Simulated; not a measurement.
# Run report: Al8P8C (charge +2), geometry relaxation (part 2 of 2)

Continued. System: Al8P8C (defect cell, 17 atoms in the cell, total charge +2). Method: DFT PBE, scalar-relativistic, plane waves, PAW, no spin polarisation; cutoff 420 eV, 2×2×2 k-mesh, Gaussian smearing of 0.01 eV. The structure derives from a Materials Project entry. It belongs to a series of runs on one base structure; here: C interstitial, charge +2, atoms relaxed at the host's cell.

Geometry of the input (Å; fractional positions):
```
0.0000  5.5073  -5.5073
5.5073  5.5073  0.0000
5.5073  0.0000  -5.5073
Al -0.0042  0.0014  0.5014
Al -0.0004  0.4996  0.5012
Al 0.5014  0.0014  0.5014
Al 0.5014  0.4958  0.5014
Al -0.0004  0.0012  0.9996
Al -0.0004  0.4996  0.9996
Al 0.5014  0.0014  0.9958
Al 0.5012  0.4996  0.9996
P  0.1262  0.1238  0.1262
P  0.1250  0.6250  0.1250
P  0.6238  0.1238  0.1262
P  0.6238  0.6262  0.1262
P  0.1262  0.1238  0.6238
P  0.1262  0.6262  0.6238
P  0.6250  0.1250  0.6250
P  0.6238  0.6262  0.6238
C  0.8750  0.3750  0.8750
```

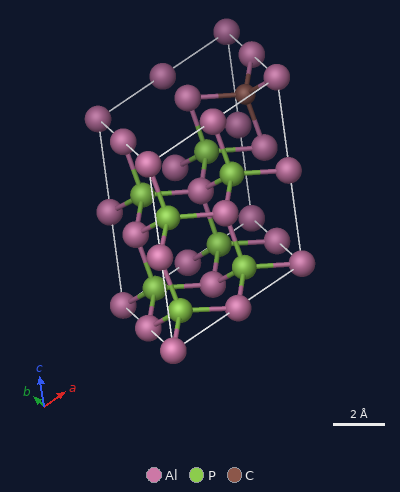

The geometry at step 2 of the log (ball-and-stick view of the cell of the calculation, seen slightly off an axis).

```
SCF converged after 9 iterations
Free energy (F): -10610.772575 eV
Harris-Foulkes:  -10610.772575 eV  (|F-HF|=3.00e-8)
Internal energy: -10610.767874 eV  (E = F + TS)
E sigma→0 (E₀):  -10610.770224 eV
Entropy (-TS):   -0.004701 eV (-0.277 meV/atom)
Fermi energy:    4.776884 eV
--- Per-component energies (eV) ---
  E_band       = 29.871561
  E_kinetic    = 798.149522
  E_local      = -789.934044  (includes V_loc(G=0)·N_el)
  E_nonlocal   = 378.146918
  E_hartree    = 242.683798
  E_xc         = -836.279671
  E_vxc        = -748.772374  (∫ρ·V_xc dr)
  E_paw        = -8390.195985  (= ΣΔE_a)
  E_vpaw       = -93.087675  (= ΣTr[D̂ρ^β])
  E_aug_tail   = 0.000009  (compensation charges beyond the density's cutoff)
  E_ewald      = -2013.338423
  E_smearing   = -0.004701  (= −TS)
  E_closure    = 0.000000  (closes the sum)
  E_deformation_potential = 24.332398  (in the stress; not in F)
  Σ components = -10610.772575   (vs F -10610.772575, Δ=0.00e0)
--- Forces (eV/Å), atoms counted from 1 ---
  atom   1  Al    -0.00275830     0.00275830    -0.00275830
  atom   2  Al    -0.01934644     0.01934644     0.01934644
  atom   3  Al    -0.00275830    -0.00275830     0.00275830
  atom   4  Al     0.00275830     0.00275830     0.00275830
  atom   5  Al    -0.01934644    -0.01934644    -0.01934644
  atom   6  Al     0.01934644     0.01934644    -0.01934644
  atom   7  Al     0.00275830    -0.00275830    -0.00275830
  atom   8  Al     0.01934644    -0.01934644     0.01934644
  atom   9  P     -0.00000000    -0.00000000     0.01066247
  atom  10  P     -0.00000000     0.00000000    -0.00000000
  atom  11  P     -0.00000000     0.01066247    -0.00000000
  atom  12  P     -0.01066247     0.00000000    -0.00000000
  atom  13  P      0.01066247    -0.00000000    -0.00000000
  atom  14  P     -0.00000000    -0.01066247     0.00000000
  atom  15  P     -0.00000000    -0.00000000     0.00000000
  atom  16  P     -0.00000000    -0.00000000    -0.01066247
  atom  17  C     -0.00000000    -0.00000000     0.00000000
  max |Σ_I F_I| component: 6.48e-17 eV/Å
--- Charged-cell corrections in eV (Makov–Payne, q = +2.000 e, ε = 10.383) ---
  F (periodic)     = -10610.772575  (uncorrected; the corrections below are reported, never added to it)
  E_corr1          = +1.154596  (monopole, q²α_M/2εL)
  F Makov-Payne    = -10609.617979  (F + E_corr1; no measured alignment; for a localised charge, not one spread in a band: unchecked)
  no potential alignment in this run, which stands beside a crystal: run the host's input off dft write-host-input, and read the two finished runs by dft place-levels (neither reads a slab, a wire or a sheet, whose cell leaves a vacuum)
--- Band table (eV) ---
  k-point 0: bands = ["-6.9516", "-4.9371", "-4.8386", "-4.8386", "-4.8386", "-4.6128", "-4.1267", "-4.1267", "-3.5915", "-0.4555", "-0.4555", "-0.4555", "-0.2839", "-0.2839", "-0.2839", "1.4661", "2.2379", "2.2379", "2.2379", "3.0337", "3.0337", "3.0337", "4.1638", "4.1638", "4.2363", "4.2363", "4.2363", "4.3045", "4.3045", "4.3045", "4.7803", "4.7803", "4.7803", "5.7302", "5.7302", "5.7302", "6.8515", "6.8515", "7.5763", "7.5763", "7.5763", "7.7357", "8.0625", "8.2277", "8.2277", "8.2277", "9.6239", "9.6239", "9.6239", "9.9346"]
  k-point 1: bands = ["-6.6853", "-5.7151", "-4.8105", "-4.6170", "-4.6170", "-4.4881", "-4.4881", "-4.4322", "-3.4479", "-0.3601", "0.1597", "0.1597", "0.2658", "0.2658", "1.0194", "1.6225", "1.6225", "1.8445", "2.1773", "2.4711", "2.4751", "2.4751", "3.1211", "3.1211", "3.4995", "3.5242", "3.5242", "3.5546", "3.5749", "4.4920", "4.4920", "4.5911", "4.5911", "4.7766", "6.4525", "6.4525", "7.9355", "7.9355", "8.0038", "8.0038", "8.2424", "8.3549", "9.1968", "9.5872", "10.1705", "10.1705", "10.3459", "10.3459", "10.3894", "10.3894"]
  k-point 2: bands = ["-6.6084", "-5.4875", "-5.0898", "-4.9388", "-4.9388", "-4.7711", "-4.0869", "-4.0851", "-3.3361", "-0.1178", "-0.1178", "0.4278", "0.8173", "0.8173", "1.2775", "1.5001", "1.6205", "1.6205", "2.2027", "2.2480", "2.3367", "2.3367", "2.3411", "2.3947", "3.2209", "3.2209", "3.8105", "3.8105", "3.9150", "4.0973", "4.1755", "4.1755", "4.2344", "5.7854", "5.9915", "5.9915", "8.1317", "8.2221", "8.9261", "9.0144", "9.3219", "9.3708", "9.4771", "9.5234", "9.5234", "10.4387", "10.8097", "10.8097", "11.1012", "11.1012"]
--- Relaxed structure (3 steps of the walk, 3 accepted, 0 SCFs on fresh bases) ---
  F+E_penalty+E_count = -10610.77257496 eV   max|allowed force component| = 1.935e-2 eV/Å
  atoms:
    - { symbol: Al, position: [-0.007614202903536288, 0.0025380676345120035, 0.5025380676345119] }
    - { symbol: Al, position: [-0.00027670497803455874, 0.4997232950219652, 0.5008301149341035] }
    - { symbol: Al, position: [0.5025380676345119, 0.002538067634512031, 0.5025380676345119] }
    - { symbol: Al, position: [0.5025380676345119, 0.4923857970964637, 0.5025380676345119] }
    - { symbol: Al, position: [-0.0002767049780345032, 0.0008301149341034542, 0.9997232950219654] }
    - { symbol: Al, position: [-0.00027670497803455874, 0.4997232950219652, 0.9997232950219654] }
    - { symbol: Al, position: [0.5025380676345121, 0.002538067634511809, 0.9923857970964638] }
    - { symbol: Al, position: [0.5008301149341036, 0.499723295021965, 0.9997232950219656] }
    - { symbol: P, position: [0.12620534771806738, 0.12379465228193254, 0.12620534771806738] }
    - { symbol: P, position: [0.12499999999999997, 0.6250000000000001, 0.12499999999999997] }
    - { symbol: P, position: [0.6237946522819325, 0.12379465228193254, 0.12620534771806735] }
    - { symbol: P, position: [0.6237946522819325, 0.6262053477180674, 0.12620534771806735] }
    - { symbol: P, position: [0.12620534771806735, 0.12379465228193254, 0.6237946522819325] }
    - { symbol: P, position: [0.12620534771806735, 0.6262053477180674, 0.6237946522819325] }
    - { symbol: P, position: [0.625, 0.1250000000000001, 0.625] }
    - { symbol: P, position: [0.6237946522819325, 0.6262053477180675, 0.6237946522819325] }
    - { symbol: C, position: [0.875, 0.375, 0.875] }
```

### Trajectory as extended XYZ (Å, eV, eV/Å), 3 frames, from step=1 to step=3
```
17
Lattice="0.0000 5.5073 -5.5073 5.5073 5.5073 0.0000 5.5073 0.0000 -5.5073" Properties=species:S:1:pos:R:3:forces:R:3 step=1 energy=-10610.76192
Al    2.7692   -0.0155   -2.7382    0.1394  -0.1394   0.1394
Al    5.5116    2.7494   -2.7580    0.0057  -0.0057  -0.0057
Al    2.7692    2.7692   -5.5229    0.1394   0.1394  -0.1394
Al    5.4918    5.4918   -5.5229   -0.1394  -0.1394  -0.1394
Al    5.5116    0.0043   -5.5030    0.0057   0.0057   0.0057
Al    8.2567    2.7494   -5.5030   -0.0057  -0.0057   0.0057
Al    5.4918    2.7692   -8.2455   -0.1394   0.1394   0.1394
Al    8.2567    5.5116   -8.2653   -0.0057   0.0057  -0.0057
P     1.3768    1.3768   -1.3901    0.0000   0.0000   0.0251
P     4.1305    4.1305   -1.3768    0.0000   0.0000   0.0000
P     1.3768    4.1172   -4.1305    0.0000   0.0251   0.0000
P     4.1438    6.8842   -4.1305   -0.0251   0.0000   0.0000
P     4.1172    1.3768   -4.1305    0.0251   0.0000   0.0000
P     6.8842    4.1438   -4.1305    0.0000  -0.0251   0.0000
P     4.1305    4.1305   -6.8842    0.0000   0.0000   0.0000
P     6.8842    6.8842   -6.8709    0.0000   0.0000  -0.0251
C     6.8842    6.8842   -9.6378    0.0000   0.0000   0.0000
17
Lattice="0.0000 5.5073 -5.5073 5.5073 5.5073 0.0000 5.5073 0.0000 -5.5073" Properties=species:S:1:pos:R:3:forces:R:3 step=2 energy=-10610.77119
Al    2.7776   -0.0239   -2.7297    0.0438  -0.0438   0.0438
Al    5.5120    2.7490   -2.7583   -0.0157   0.0157   0.0157
Al    2.7776    2.7776   -5.5313    0.0438   0.0438  -0.0438
Al    5.4834    5.4834   -5.5313   -0.0438  -0.0438  -0.0438
Al    5.5120    0.0047   -5.5027   -0.0157  -0.0157  -0.0157
Al    8.2563    2.7490   -5.5027    0.0157   0.0157  -0.0157
Al    5.4834    2.7776   -8.2371   -0.0438   0.0438   0.0438
Al    8.2563    5.5120   -8.2657    0.0157  -0.0157   0.0157
P     1.3768    1.3768   -1.3908    0.0000   0.0000   0.0136
P     4.1305    4.1305   -1.3768    0.0000   0.0000   0.0000
P     1.3768    4.1165   -4.1305    0.0000   0.0136   0.0000
P     4.1445    6.8842   -4.1305   -0.0136   0.0000   0.0000
P     4.1165    1.3768   -4.1305    0.0136   0.0000   0.0000
P     6.8842    4.1445   -4.1305    0.0000  -0.0136   0.0000
P     4.1305    4.1305   -6.8842    0.0000   0.0000   0.0000
P     6.8842    6.8842   -6.8702    0.0000   0.0000  -0.0136
C     6.8842    6.8842   -9.6378    0.0000   0.0000   0.0000
17
Lattice="0.0000 5.5073 -5.5073 5.5073 5.5073 0.0000 5.5073 0.0000 -5.5073" Properties=species:S:1:pos:R:3:forces:R:3 step=3 energy=-10610.77258
Al    2.7816   -0.0280   -2.7257   -0.0028   0.0028  -0.0028
Al    5.5104    2.7506   -2.7567   -0.0193   0.0193   0.0193
Al    2.7816    2.7816   -5.5353   -0.0028  -0.0028   0.0028
Al    5.4794    5.4794   -5.5353    0.0028   0.0028   0.0028
Al    5.5104    0.0030   -5.5043   -0.0193  -0.0193  -0.0193
Al    8.2580    2.7506   -5.5043    0.0193   0.0193  -0.0193
Al    5.4794    2.7816   -8.2331    0.0028  -0.0028  -0.0028
Al    8.2580    5.5104   -8.2641    0.0193  -0.0193   0.0193
P     1.3768    1.3768   -1.3901    0.0000   0.0000   0.0107
P     4.1305    4.1305   -1.3768    0.0000   0.0000   0.0000
P     1.3768    4.1172   -4.1305    0.0000   0.0107   0.0000
P     4.1438    6.8842   -4.1305   -0.0107   0.0000   0.0000
P     4.1172    1.3768   -4.1305    0.0107   0.0000   0.0000
P     6.8842    4.1438   -4.1305    0.0000  -0.0107   0.0000
P     4.1305    4.1305   -6.8842    0.0000   0.0000   0.0000
P     6.8842    6.8842   -6.8709    0.0000   0.0000  -0.0107
C     6.8842    6.8842   -9.6378    0.0000   0.0000   0.0000
```

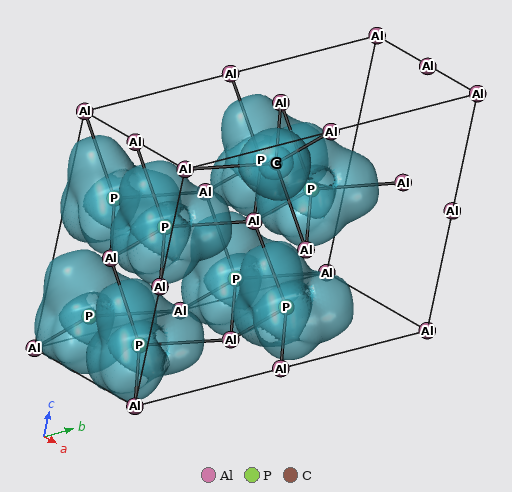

Isosurface of the ELF at 0.7 (cyan), seen slightly off an axis. Core shells and regions of very low density are left out. Sticks mark near contacts. The outline is the calculation cell. Values along the shortest contacts: Al–C (2.38 Å): the ELF is about 0.50 at the midpoint. In a PAW calculation such maps are meaningful between the atoms, not at the nuclei.

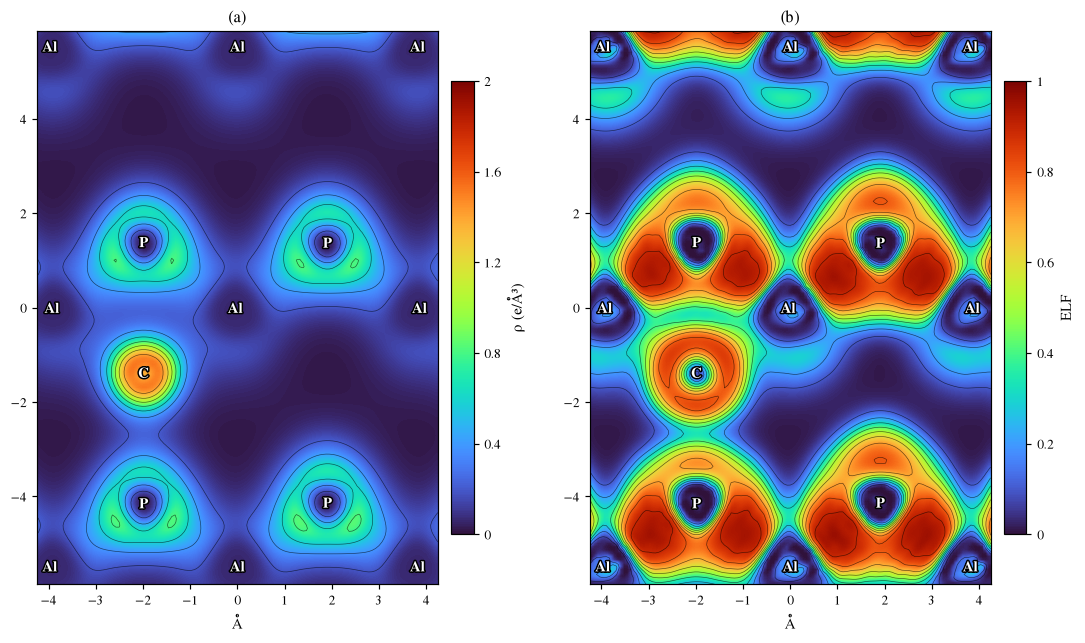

(a) valence charge density (pseudo); (b) electron localisation function on the (101̄) plane of the calculation cell. Al–P (2.34 Å): ρ at the midpoint is about 0.54 e/Å³; the ELF peaks at about 0.95 between the atoms, which marks a covalent bond. Al–C (2.38 Å): ρ is about 0.26 e/Å³ halfway; the ELF is about 0.50 at the midpoint. Away from the nuclei the density in this plane falls to 0.02 e/Å³ at its lowest.

The PBE relaxation behind this (17 atoms in its input) took 4.5 s (wall time) on 4 threads of Arm Neoverse V1, with a peak memory of 0.63 GiB. Command: `dft run input.yaml --threads 4 --pin off --max-ram 10240MiB --backend cpu --events-out ev --progress --plain --runs-dir out`. The machine was shared, and the program was a development build.
